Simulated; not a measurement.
# MgO: a changed input and its effect

System: MgO (32 atoms in the cell, total charge −1).
Method of run A: DFT, PBEsol, plane waves, PAW, no spin polarisation.

The structure derives from a Materials Project entry. Text and figures count atoms from 1; the logs count them from 0 in places.

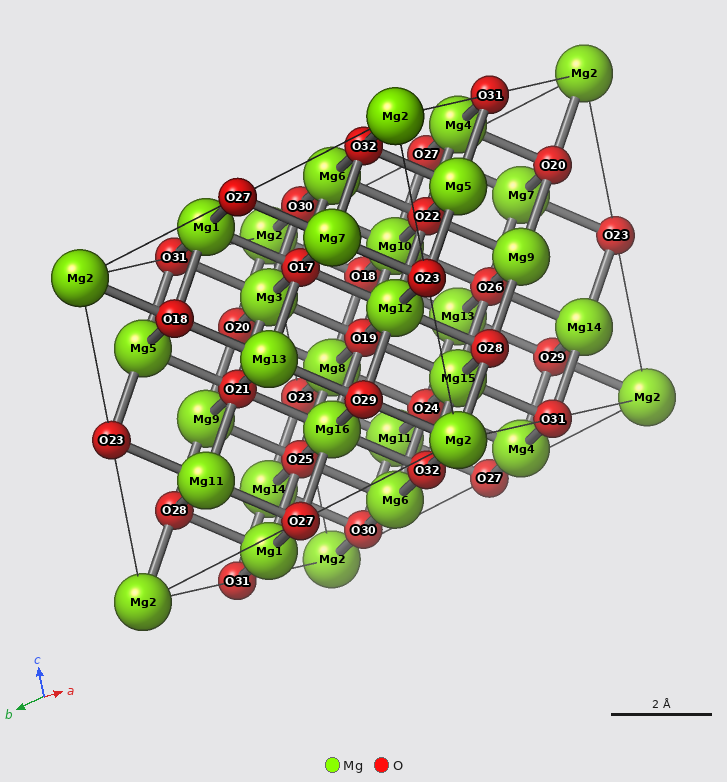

The structure (ball-and-stick view of the cell of the calculation, seen at an oblique angle; atoms are numbered from 1 in the order of the input). An atom can appear more than once, as a periodic image. Near neighbours in the periodic cell (some may lie outside the picture): Mg has 6 O at 2.11 Å; O has 6 Mg at 2.11 Å.

## Input, run A
```yaml
crystal:
  lattice:
    - [-4.2140464025, 4.2140464025, -4.2140464025]
    - [4.2140464025, 4.2140464025, 4.2140464025]
    - [4.2140464025, -4.2140464025, -4.2140464025]
  atoms:
    - { symbol: Mg, position: [0.25, 0.75, 0.0] }
    - { symbol: Mg, position: [0.0, 0.0, 0.0] }
    - { symbol: Mg, position: [0.5, 0.75, 0.75] }
    - { symbol: Mg, position: [0.75, 0.25, 0.0] }
    - { symbol: Mg, position: [0.25, 0.0, 0.75] }
    - { symbol: Mg, position: [0.5, 0.5, 0.0] }
    - { symbol: Mg, position: [0.0, 0.25, 0.75] }
    - { symbol: Mg, position: [0.75, 0.75, 0.5] }
    - { symbol: Mg, position: [0.5, 0.0, 0.5] }
    - { symbol: Mg, position: [0.75, 0.5, 0.75] }
    - { symbol: Mg, position: [0.0, 0.75, 0.25] }
    - { symbol: Mg, position: [0.25, 0.25, 0.5] }
    - { symbol: Mg, position: [0.0, 0.5, 0.5] }
    - { symbol: Mg, position: [0.75, 0.0, 0.25] }
    - { symbol: Mg, position: [0.5, 0.25, 0.25] }
    - { symbol: Mg, position: [0.25, 0.5, 0.25] }
    - { symbol: O, position: [0.25, 0.5, 0.75] }
    - { symbol: O, position: [0.0, 0.75, 0.75] }
    - { symbol: O, position: [0.5, 0.5, 0.5] }
    - { symbol: O, position: [0.75, 0.0, 0.75] }
    - { symbol: O, position: [0.25, 0.75, 0.5] }
    - { symbol: O, position: [0.5, 0.25, 0.75] }
    - { symbol: O, position: [0.0, 0.0, 0.5] }
    - { symbol: O, position: [0.75, 0.5, 0.25] }
    - { symbol: O, position: [0.5, 0.75, 0.25] }
    - { symbol: O, position: [0.75, 0.25, 0.5] }
    - { symbol: O, position: [0.0, 0.5, 0.0] }
    - { symbol: O, position: [0.25, 0.0, 0.25] }
    - { symbol: O, position: [0.0, 0.25, 0.25] }
    - { symbol: O, position: [0.75, 0.75, 0.0] }
    - { symbol: O, position: [0.5, 0.0, 0.0] }
    - { symbol: O, position: [0.25, 0.25, 0.0] }
basis:
  ecutwfc: 420
  xc_grid: 2
kpoints:
  mp_grid: { grid: [2, 2, 2], shift: [0.5, 0.5, 0.5] }
hamiltonian:
  xc: pbesol
scf:
  occupations: { method: gaussian, width: 0.02 }
  convergence: { dr2_threshold: 1.0e-11 }
output:
  forces: true
  eigenvalues: true
  stress: true
total_charge: -1
```

Launched with:
```bash
dft run input.yaml --threads 8 --pin off --max-ram 16384MiB --backend cpu --events-out ev --progress --plain --runs-dir out
```

Hardware: 8 threads of Arm Neoverse V1, 24 GiB of memory available, shared host.

## Output, shortened to warnings, some set-up lines, iterations and results (run A)
```
Basis set: ecut = 420 eV, 5895 PW (Γ), exchange–correlation on 100×100×100 points (8 copies of the dense FFT grid, shifted against one another)
Symmetry: 768 space group operations
k-points: 2 of 8
Initial density: superposition of atomic densities (neutral atoms scaled as one to the charged cell's electrons: chi_scale 0, normalization atom), corrected by the library's trained network
[...]
SCF iter   1: F=—  HF=-39600.522317 eV  |F-HF|=—  |Δ(HF+E_count)|=         —  Δρ=2.32e-2  dr2=1.11e0  ethr=1.77e-3  ⟨swp⟩=6.0  Hψ=1362  notcnv=0  defer=1
SCF iter   2: F=—  HF=-39600.167456 eV  |F-HF|=—  |Δ(HF+E_count)|=   3.55e-1  Δρ=6.85e-3  dr2=8.18e-2  ethr=4.30e-4  ⟨swp⟩=2.0  Hψ=458  notcnv=0  defer=52
SCF iter   3: F=—  HF=-39600.146555 eV  |F-HF|=—  |Δ(HF+E_count)|=   2.09e-2  Δρ=3.14e-3  dr2=2.14e-2  ethr=3.18e-5  ⟨swp⟩=3.0  Hψ=495  notcnv=0  defer=29
SCF iter   4: F=—  HF=-39600.143540 eV  |F-HF|=—  |Δ(HF+E_count)|=   3.01e-3  Δρ=4.25e-4  dr2=3.59e-4  ethr=8.31e-6  ⟨swp⟩=2.0  Hψ=499  notcnv=0  defer=29
SCF iter   5: F=—  HF=-39600.143689 eV  |F-HF|=—  |Δ(HF+E_count)|=   1.49e-4  Δρ=7.28e-5  dr2=1.06e-5  ethr=1.40e-7  ⟨swp⟩=2.0  Hψ=301  notcnv=0  defer=29
SCF iter   6: F=—  HF=-39600.143337 eV  |F-HF|=—  |Δ(HF+E_count)|=   3.52e-4  Δρ=1.46e-5  dr2=2.58e-7  ethr=4.12e-9  ⟨swp⟩=2.0  Hψ=490  notcnv=0  defer=29
SCF iter   7: F=—  HF=-39600.143337 eV  |F-HF|=—  |Δ(HF+E_count)|=   2.85e-7  Δρ=3.13e-6  dr2=1.27e-8  ethr=1.00e-10  ⟨swp⟩=2.0  Hψ=526  notcnv=0  defer=29
SCF iter   8: F=—  HF=-39600.143337 eV  |F-HF|=—  |Δ(HF+E_count)|=   3.41e-9  Δρ=2.57e-7  dr2=9.34e-11  ethr=4.95e-12  ⟨swp⟩=2.0  Hψ=526  notcnv=0  defer=29
SCF iter   9: F=-39600.143337 eV  HF=-39600.143337 eV  |F-HF|=7.28e-12  |Δ(HF+E_count)|=  2.91e-11  Δρ=2.32e-8  dr2=8.09e-13  ethr=1.00e-12  ⟨swp⟩=10.0  Hψ=1463  notcnv=0
SCF 1 converged in 9 iterations: F = -39600.143337 eV  dr2 = 8.09e-13
SCF converged after 9 iterations
Free energy (F): -39600.143337 eV
Harris-Foulkes:  -39600.143337 eV  (|F-HF|=7.28e-12)
Internal energy: -39600.135624 eV  (E = F + TS)
E sigma→0 (E₀):  -39600.139481 eV
Entropy (-TS):   -0.007713 eV (-0.241 meV/atom)
Fermi energy:    13.790911 eV
--- Per-component energies (eV) ---
  E_band       = -4668.462564
  E_kinetic    = 4099.333013
  E_local      = -25627.707430  (includes V_loc(G=0)·N_el)
  E_nonlocal   = 2303.864860
  E_hartree    = 8846.398525
  E_xc         = -1674.565776
  E_vxc        = -2158.018170  (∫ρ·V_xc dr)
  E_paw        = -6928.852895  (= ΣΔE_a)
  E_vpaw       = -978.771956  (= ΣTr[D̂ρ^β])
  E_aug_tail   = 0.040100  (compensation charges beyond the density's cutoff)
  E_ewald      = -20620.152423
  E_core_change = 1.506403  (= ΣΔE_core)
  E_smearing   = -0.007713  (= −TS)
  E_closure    = -0.000000  (closes the sum)
  E_deformation_potential = -18.326289  (in the stress; not in F)
  Σ components = -39600.143337   (vs F -39600.143337, Δ=0.00e0)
--- Forces (eV/Å), atoms counted from 1 ---
  atom   1  Mg     0.00000000    -0.00000000    -0.00000000
  atom   2  Mg     0.00000000     0.00000000     0.00000000
  atom   3  Mg     0.00000000    -0.00000000    -0.00000000
  atom   4  Mg     0.00000000     0.00000000    -0.00000000
  atom   5  Mg     0.00000000    -0.00000000     0.00000000
  atom   6  Mg     0.00000000    -0.00000000    -0.00000000
  atom   7  Mg     0.00000000    -0.00000000    -0.00000000
  atom   8  Mg     0.00000000    -0.00000000    -0.00000000
  atom   9  Mg     0.00000000     0.00000000    -0.00000000
  atom  10  Mg     0.00000000    -0.00000000    -0.00000000
  atom  11  Mg     0.00000000    -0.00000000    -0.00000000
  atom  12  Mg     0.00000000    -0.00000000    -0.00000000
  atom  13  Mg     0.00000000    -0.00000000    -0.00000000
  atom  14  Mg     0.00000000    -0.00000000     0.00000000
  atom  15  Mg     0.00000000     0.00000000    -0.00000000
  atom  16  Mg     0.00000000    -0.00000000    -0.00000000
  atom  17  O      0.00000000     0.00000000     0.00000000
  atom  18  O      0.00000000     0.00000000    -0.00000000
  atom  19  O     -0.00000000     0.00000000     0.00000000
  atom  20  O      0.00000000     0.00000000    -0.00000000
  atom  21  O      0.00000000    -0.00000000     0.00000000
  atom  22  O      0.00000000     0.00000000     0.00000000
  atom  23  O      0.00000000     0.00000000    -0.00000000
  atom  24  O      0.00000000     0.00000000     0.00000000
  atom  25  O     -0.00000000    -0.00000000     0.00000000
  atom  26  O     -0.00000000     0.00000000    -0.00000000
  atom  27  O      0.00000000     0.00000000     0.00000000
  atom  28  O      0.00000000     0.00000000    -0.00000000
[...]
```

For run B the input was changed thus:
```diff
-  convergence: { dr2_threshold: 1.0e-11 }
-total_charge: -1
```

Predict how the results change.

The total energies belong to different systems, so their difference says nothing on which is more stable or more accurate. A gap of 6.07 eV opens on the mesh, where run A has none. The pressure goes from 1.93 to 0.01 GPa. A charged cell is computed with a uniform neutralising background, so its energy and pressure depend on the cell and aren't those of a real crystal. The SCF takes 7 iterations against 9.

## Output, shortened to warnings, some set-up lines, iterations and results (run B)
```
Basis set: ecut = 420 eV, 5895 PW (Γ), exchange–correlation on 100×100×100 points (8 copies of the dense FFT grid, shifted against one another)
Symmetry: 768 space group operations
k-points: 2 of 8
Initial density: superposition of atomic densities (neutral atoms: chi_scale 0, normalization atom), corrected by the library's trained network
[...]
SCF iter   1: F=—  HF=-39614.099479 eV  |F-HF|=—  |Δ(HF+E_count)|=         —  Δρ=1.46e-2  dr2=5.08e-1  ethr=1.77e-3  ⟨swp⟩=6.0  Hψ=1293  notcnv=0  defer=9
SCF iter   2: F=—  HF=-39613.946671 eV  |F-HF|=—  |Δ(HF+E_count)|=   1.53e-1  Δρ=2.19e-3  dr2=5.38e-3  ethr=1.98e-4  ⟨swp⟩=2.0  Hψ=475  notcnv=0  defer=51
SCF iter   3: F=—  HF=-39613.945857 eV  |F-HF|=—  |Δ(HF+E_count)|=   8.14e-4  Δρ=1.10e-3  dr2=1.87e-3  ethr=2.10e-6  ⟨swp⟩=2.5  Hψ=531  notcnv=0  defer=27
SCF iter   4: F=—  HF=-39613.945862 eV  |F-HF|=—  |Δ(HF+E_count)|=   4.91e-6  Δρ=1.57e-4  dr2=6.04e-5  ethr=7.32e-7  ⟨swp⟩=3.0  Hψ=414  notcnv=0  defer=27
SCF iter   5: F=—  HF=-39613.945512 eV  |F-HF|=—  |Δ(HF+E_count)|=   3.50e-4  Δρ=3.59e-5  dr2=2.14e-6  ethr=2.36e-8  ⟨swp⟩=2.0  Hψ=388  notcnv=0  defer=27
SCF iter   6: F=—  HF=-39613.945513 eV  |F-HF|=—  |Δ(HF+E_count)|=   3.01e-7  Δρ=1.71e-5  dr2=5.02e-7  ethr=3.91e-11  ⟨swp⟩=10.0  Hψ=1367  notcnv=0
SCF iter   7: F=-39613.945512 eV  HF=-39613.945512 eV  |F-HF|=7.15e-8  |Δ(HF+E_count)|=   2.45e-7  Δρ=5.84e-6  dr2=5.95e-8  ethr=3.91e-11  ⟨swp⟩=2.5  Hψ=1061  notcnv=0
SCF 1 converged in 7 iterations: F = -39613.945512 eV  dr2 = 5.95e-8
SCF converged after 7 iterations
Free energy (F): -39613.945512 eV
Harris-Foulkes:  -39613.945512 eV  (|F-HF|=7.15e-8)
Internal energy: -39613.945512 eV  (E = F + TS)
E sigma→0 (E₀):  -39613.945512 eV
Fermi energy:    10.798725 eV
--- Per-component energies (eV) ---
  E_band       = -4678.588756
  E_kinetic    = 4079.140090
  E_local      = -25629.813727  (includes V_loc(G=0)·N_el)
  E_nonlocal   = 2299.860978
  E_hartree    = 8847.305723
  E_xc         = -1662.436444
  E_vxc        = -2142.071032  (∫ρ·V_xc dr)
  E_paw        = -6929.396355  (= ΣΔE_a)
  E_vpaw       = -980.353692  (= ΣTr[D̂ρ^β])
  E_aug_tail   = 0.040243  (compensation charges beyond the density's cutoff)
  E_ewald      = -20620.152423
  E_core_change = 1.506403  (= ΣΔE_core)
  E_smearing   = -0.000000  (= −TS)
  E_closure    = -0.000000  (closes the sum)
  Σ components = -39613.945512   (vs F -39613.945512, Δ=0.00e0)
--- Forces (eV/Å), atoms counted from 1 ---
  atom   1  Mg    -0.00000000    -0.00000000     0.00000000
  atom   2  Mg    -0.00000000     0.00000000     0.00000000
  atom   3  Mg    -0.00000000    -0.00000000    -0.00000000
  atom   4  Mg     0.00000000     0.00000000    -0.00000000
  atom   5  Mg     0.00000000     0.00000000     0.00000000
  atom   6  Mg     0.00000000     0.00000000    -0.00000000
  atom   7  Mg    -0.00000000    -0.00000000    -0.00000000
  atom   8  Mg    -0.00000000    -0.00000000    -0.00000000
  atom   9  Mg     0.00000000     0.00000000     0.00000000
  atom  10  Mg    -0.00000000     0.00000000     0.00000000
  atom  11  Mg    -0.00000000    -0.00000000    -0.00000000
  atom  12  Mg     0.00000000    -0.00000000    -0.00000000
  atom  13  Mg     0.00000000    -0.00000000     0.00000000
  atom  14  Mg    -0.00000000     0.00000000     0.00000000
  atom  15  Mg    -0.00000000    -0.00000000     0.00000000
  atom  16  Mg    -0.00000000     0.00000000    -0.00000000
  atom  17  O      0.00000000     0.00000000    -0.00000000
  atom  18  O      0.00000000    -0.00000000    -0.00000000
  atom  19  O     -0.00000000     0.00000000     0.00000000
  atom  20  O     -0.00000000     0.00000000    -0.00000000
  atom  21  O      0.00000000     0.00000000     0.00000000
  atom  22  O     -0.00000000     0.00000000    -0.00000000
  atom  23  O     -0.00000000     0.00000000    -0.00000000
  atom  24  O      0.00000000     0.00000000     0.00000000
  atom  25  O      0.00000000     0.00000000    -0.00000000
  atom  26  O     -0.00000000     0.00000000    -0.00000000
  atom  27  O      0.00000000     0.00000000    -0.00000000
  atom  28  O     -0.00000000     0.00000000    -0.00000000
  atom  29  O     -0.00000000     0.00000000    -0.00000000
  atom  30  O      0.00000000    -0.00000000     0.00000000
[...]
```

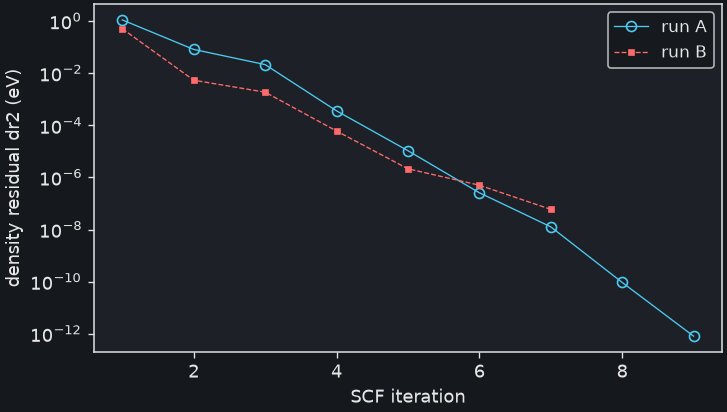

Convergence of the two runs: density residual dr2 against the SCF iteration. Run A takes 9 iterations in all, and run B takes 7.

## The two runs side by side

```tsv
quantity	run A	run B
outcome	converged	converged
free energy per atom (eV)	−1237.5045	−1237.9358
gap on the mesh (eV)	0.00	6.07
pressure (GPa)	1.93	0.01
largest force (eV/Å)	0.000	0.000
SCF iterations	9	7
irreducible k-points	2	2
plane waves at Γ	5895	5895
wall time (shared host)	1.6 s	1.4 s
```

For run A: The cell is charged and computed with a neutralising background, so its energy and pressure depend on the cell and aren't those of a real crystal. The cell holds an odd number of electrons but the run has no spin polarisation. The k-point mesh may be coarse for a cell of this size, so the results may not be converged.
